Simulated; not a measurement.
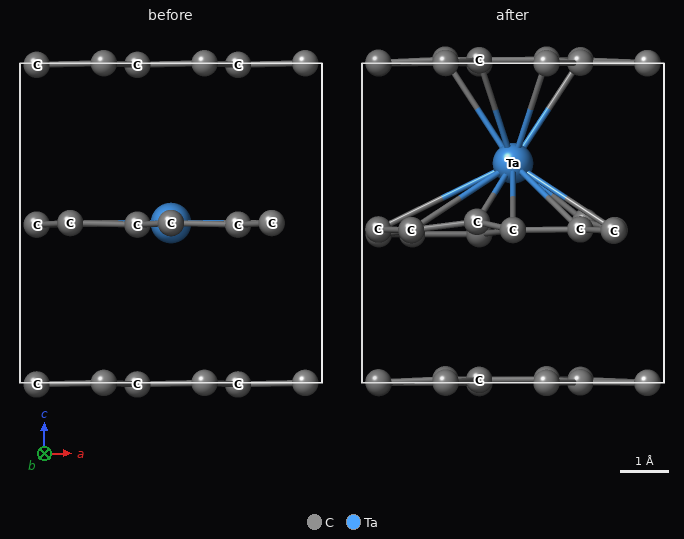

The structure of a defect cell of composition TaC35 (cell charge +1) before (left) and after (right) a relaxation, at one scale.

The picture is a ball-and-stick view of the cell of the calculation (origin shifted), seen along the b axis.

The calculation used an electronic-structure code, DFT, PBE, plane-wave PAW, default files, scalar-relativistic.

Input file:
```yaml
crystal:
  lattice:
    - [7.41, 0.0, 0.0]
    - [-3.705, 6.4172482419, 0.0]
    - [0.0, 0.0, 6.79]
  atoms:
    - { symbol: C, position: [0.0, 0.0, 0.0] }
    - { symbol: C, position: [0.0, 0.3333333333, 0.0] }
    - { symbol: C, position: [0.0, 0.6666666667, 0.0] }
    - { symbol: C, position: [0.3333333333, 0.0, 0.0] }
    - { symbol: C, position: [0.3333333333, 0.3333333333, 0.0] }
    - { symbol: C, position: [0.3333333333, 0.6666666667, 0.0] }
    - { symbol: C, position: [0.6666666667, 0.0, 0.0] }
    - { symbol: C, position: [0.6666666667, 0.3333333333, 0.0] }
    - { symbol: C, position: [0.6666666667, 0.6666666667, 0.0] }
    - { symbol: C, position: [0.0, 0.0, 0.5] }
    - { symbol: C, position: [0.0, 0.3333333333, 0.5] }
    - { symbol: C, position: [0.0, 0.6666666667, 0.5] }
    - { symbol: C, position: [0.3333333333, 0.0, 0.5] }
    - { symbol: C, position: [0.3333333333, 0.3333333333, 0.5] }
    - { symbol: C, position: [0.3333333333, 0.6666666667, 0.5] }
    - { symbol: C, position: [0.6666666667, 0.0, 0.5] }
    - { symbol: C, position: [0.6666666667, 0.3333333333, 0.5] }
    - { symbol: C, position: [0.6666666667, 0.6666666667, 0.5] }
    - { symbol: Ta, position: [0.1111111111, 0.2222222222, 0.005] }
    - { symbol: C, position: [0.1111111111, 0.5555555556, 0.005] }
    - { symbol: C, position: [0.1111111111, 0.8888888889, 0.005] }
    - { symbol: C, position: [0.4444444444, 0.2222222222, 0.005] }
    - { symbol: C, position: [0.4444444444, 0.5555555556, 0.005] }
    - { symbol: C, position: [0.4444444444, 0.8888888889, 0.005] }
    - { symbol: C, position: [0.7777777778, 0.2222222222, 0.005] }
    - { symbol: C, position: [0.7777777778, 0.5555555556, 0.005] }
    - { symbol: C, position: [0.7777777778, 0.8888888889, 0.005] }
    - { symbol: C, position: [0.2222222222, 0.1111111111, 0.505] }
    - { symbol: C, position: [0.2222222222, 0.4444444444, 0.505] }
    - { symbol: C, position: [0.2222222222, 0.7777777778, 0.505] }
    - { symbol: C, position: [0.5555555556, 0.1111111111, 0.505] }
    - { symbol: C, position: [0.5555555556, 0.4444444444, 0.505] }
    - { symbol: C, position: [0.5555555556, 0.7777777778, 0.505] }
    - { symbol: C, position: [0.8888888889, 0.1111111111, 0.505] }
    - { symbol: C, position: [0.8888888889, 0.4444444444, 0.505] }
    - { symbol: C, position: [0.8888888889, 0.7777777778, 0.505] }
total_charge: 1
kpoints:
  mp_grid: { grid: [3, 3, 3] }
scf:
  occupations: { method: fermi_dirac, width: 0.01 }
hamiltonian:
  xc: pbe
  pseudopotentials: { kind: paw }
output:
  forces: true
  stress: true
  populations: true
  efg: { quadrupole_moments_barn: { Ta: 3.17 }, contact_densities: true }
relax:
  f_tol: 0.03
  max_steps: 40
```

Command:
```bash
dft run input.yaml --threads 1 --pin off --max-ram 2560MiB --backend cpu --events-out ev --progress --plain --runs-dir out
```

Summarise the run.

Answer. The atom that moves furthest is Ta19 (1.27 Å along +c). By element the largest moves are Ta 1.27 Å, C 0.24 Å. The cell stays as it was. Some distances before and after: Ta19–C28 3.682 → 2.630 Å, C10–Ta19 3.651 → 2.619 Å, C1–Ta19 1.426 → 1.971 Å, Ta19–C20 2.470 → 2.868 Å. New near contacts form: C10–Ta19 (3.65 → 2.62 Å), C11–Ta19 (3.65 → 2.62 Å), C14–Ta19 (3.65 → 2.62 Å), Ta19–C28 (3.68 → 2.63 Å). Among the angles between lasting bonds that change: C3–C21–Ta19 150.0° → 141.1°, C21–C1–C27 119.9° → 124.7°, Ta19–C1–C21 119.9° → 115.2°. The energy falls by 29.766 eV per cell of the calculation in 10 accepted moves (11 points after the start). The largest force component goes from 41 to 0.014 eV/Å. The line search rejected the trial step at point 9 of the run, counted from 0. The run took 4.2 min on 1 thread of Intel(R) Xeon(R) Platinum 8259CL CPU @ 2.50GHz (Skylake/Cascade Lake), on a shared host, peak memory 0.78 GiB.

Limits of the set-up: the periodic images lie only 6.8 Å apart, so the values are limited by the cell's size; the cell is charged, on a uniform background, and energies carry no finite-size correction.
